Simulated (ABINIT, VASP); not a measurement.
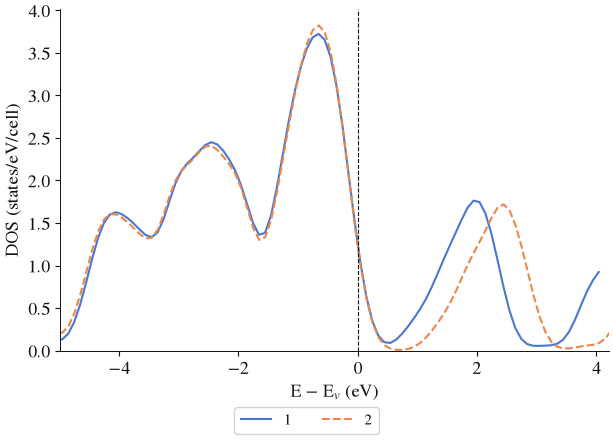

Total densities of states of SnSeS, space group P3m1, 3 atoms in the cell (a = 3.760 Å, c = 6.364 Å (hexagonal axes)), by two methods on the same cell. The DOS curves are built from the levels of the k mesh with Gaussians 0.55 eV wide, which also blur the band edges; ripples of that width can come from the mesh. Each is counted from its own valence-band top.

Which curve is which? The methods: r2SCAN (VASP), LDA (ABINIT).

1 is LDA (ABINIT); 2 is r2SCAN (VASP). LDA (ABINIT) gives a gap of 0.84 eV and r2SCAN (VASP) gives a gap of 1.28 eV.

Settings. LDA (ABINIT): JTH PAW LDA v2.0, no spin polarisation, no spin-orbit coupling, 8×8×4 k mesh, 599 eV cutoff, Fermi-Dirac smearing of 0.05 eV (ABINIT). r2SCAN (VASP): VASP PAW PBE potentials, release 64 (Sn_d, Se, S), no spin polarisation, no spin-orbit coupling, 8×8×4 k mesh, 520 eV cutoff, Gaussian smearing of 0.02 eV (VASP).

Gaps are the smallest over all k points computed. The two runs differ in program as well. Spin-orbit coupling is left out, which matters for Sn and Se. LDA, GGA and most meta-GGA functionals understate gaps. The cell comes from a database of computed structures, and whether it is the stable form of this composition wasn't checked. r2SCAN (VASP): the PAW data sets were made with another functional.

Wall times: LDA band structure in ABINIT, 99 s on one thread of AMD EPYC 7R13 (Zen 3). Each time covers all that its run computed. The hosts were shared, so the times are rough.
